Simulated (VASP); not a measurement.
AlP (space group F-43m, No. 216). Coordinates: an entry of the Crystallography Open Database, as set up for an electronic-structure calculation.

```
P Al
1.0
     5.45100    0.00000    0.00000
     0.00000    5.45100    0.00000
     0.00000    0.00000    5.45100
P Al
4 4
Direct
  0.25000 0.25000 0.25000
  0.25000 0.75000 0.75000
  0.75000 0.25000 0.75000
  0.75000 0.75000 0.25000
  0.00000 0.00000 0.00000
  0.00000 0.50000 0.50000
  0.50000 0.00000 0.50000
  0.50000 0.50000 0.00000
```

Bonds are taken as Al–P below 2.7 Å; no other contact counts. Atoms with one bond or none are removed and atoms with two bonds are replaced by edges, until no such atom is left.

What net does this leave?

The result is a uninodal 4-connected, three-periodic net: P and Al are 4-connected nodes. It is the dia net, known from diamond, zinc blende and cristobalite. It is a single net, without interpenetration.

| node | links | point symbol | coordination sequence |
| --- | --- | --- | --- |
| P and Al | 4 | 6^6 | 4 12 24 42 64 92 |

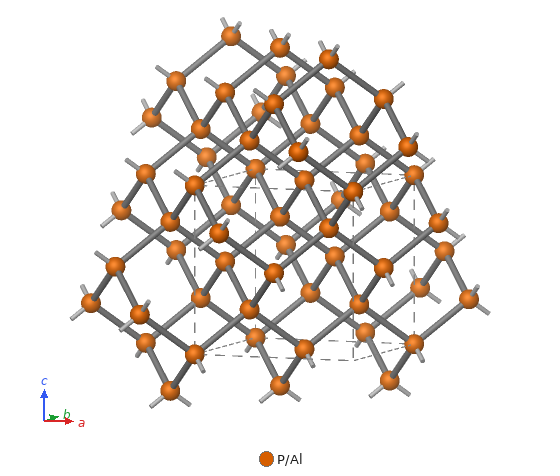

Nodes are coloured by topological kind. Edges to nodes outside the piece are drawn as stubs.

The PBE single point behind this (2 atoms in its input) took 7.3 s (wall time) on one MPI rank of AMD EPYC 9R45 (Zen 5). Launch command: `mpirun -np 1 vasp_std > vasp.out`. The host was shared with other jobs, which can slow a run.
